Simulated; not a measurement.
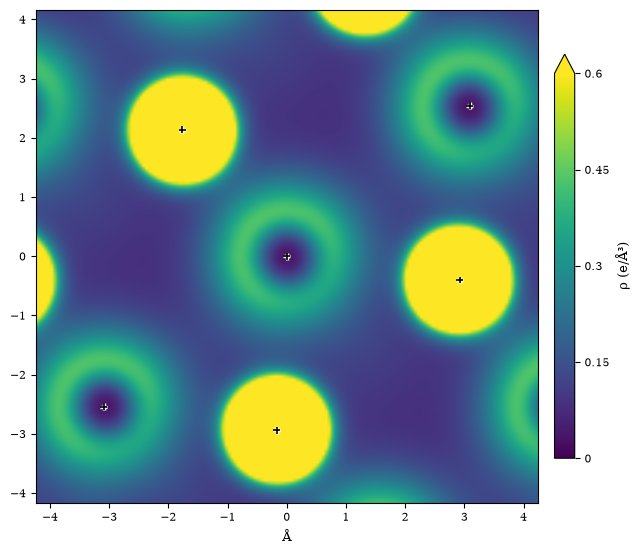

The valence electron density on a plane through atoms (crosses mark nuclei in the plane).

These are results of DFT r2SCAN, scalar-relativistic, plane waves, PAW, not measurements.

Candidates:
A. ScSi, a = 5.42 Å, b = 6.45 Å, c = 7.78 Å, α = 75.74°, β = 55.36°, γ = 81.21°. Space group P-1; a generated structure, not necessarily the stable one.
B. Sb, a = 3.02 Å, b = 3.02 Å, c = 3.02 Å, α = 90.00°, β = 90.00°, γ = 90.00°. Space group Pm-3m; computed pressure about 4 GPa in this cell; computed without spin polarisation.

### Which system is this?

Candidate A: ScSi on the (110) plane of the calculation cell, which holds Si and Sc. Sc–Si (2.78 Å): ρ is about 0.24 e/Å³ halfway. Sc–Si (2.95 Å): the density is about 0.19 e/Å³ at the midpoint.

Timing: of two timed runs behind this, the shorter took 13 s of wall time and the longer 1.7 min, on 1 to 4 threads of Arm Neoverse V1. For example: r2SCAN single point, 1.7 min on 4 threads. The hosts were shared with other jobs. The program was a development build.
